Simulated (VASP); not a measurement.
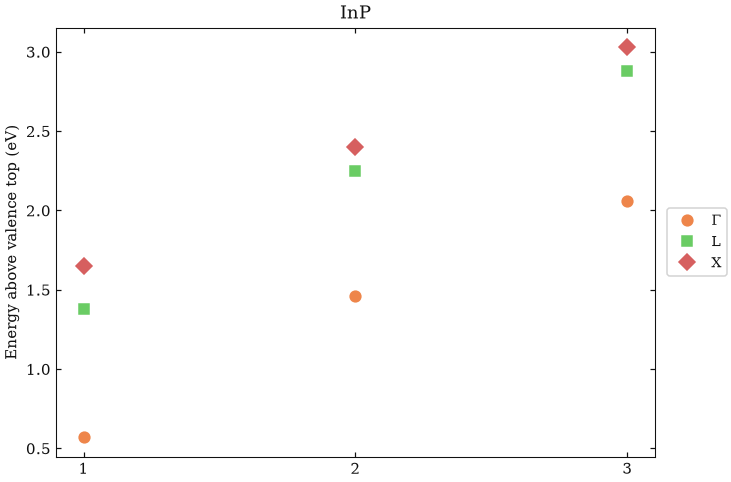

Lowest conduction level at each named k point, counted from the valence-band top at Γ, by several methods on one cell of zincblende InP, space group F-43m (No. 216), 2 atoms in the primitive cell; cubic a = 5.879 Å. All runs are without spin-orbit coupling and carry no moments.

Question: Which column is which method? They are PBE0, HSE06 and PBEsol.

Answer: 1 is PBEsol; 2 is HSE06; 3 is PBE0.

| method | program | Γ (eV) | L (eV) | X (eV) |
| --- | --- | --- | --- | --- |
| PBEsol | VASP | 0.57 | 1.38 | 1.65 |
| HSE06 | VASP | 1.46 | 2.25 | 2.40 |
| PBE0 | VASP | 2.06 | 2.88 | 3.03 |

Question: Does PBE0 shift these levels rigidly from PBEsol?

Answer: The shifts are +1.49 eV at Γ, +1.50 eV at L and +1.38 eV at X: a spread of 0.12 eV on a mean of 1.46 eV, so one shift describes them well.

Settings. PBEsol: VASP PAW PBE potentials, release 64 (In_d, P), 10×10×10 k mesh, 600 eV cutoff, Gaussian smearing of 0.03 eV (VASP). HSE06: VASP PAW PBE potentials, release 64 (In_d, P), 6×6×6 k mesh, 520 eV cutoff, Gaussian smearing of 0.03 eV (VASP). PBE0: VASP PAW PBE potentials, release 64 (In_d, P), 6×6×6 k mesh, 520 eV cutoff, Gaussian smearing of 0.03 eV (VASP 6.6.1).

The PAW data sets were made with another functional. Spin-orbit coupling is left out, which matters for In. The cell was relaxed beforehand with PBEsol. HSE06 and PBE0: the k mesh is thin for exact exchange. LDA, GGA and most meta-GGA functionals understate gaps.

Wall-clock times with 2 atoms in the input: PBEsol cell relaxation, 9.1 s; PBE0 band structure, 9.5 min; HSE06 band structure, 10 min. They ran on 2 MPI ranks of Intel Xeon 6975P-C (Granite Rapids). Launch command: `mpirun -np 2 vasp_std > vasp.out`. Each time covers all that its run computed. The hosts were shared, so the times are rough.
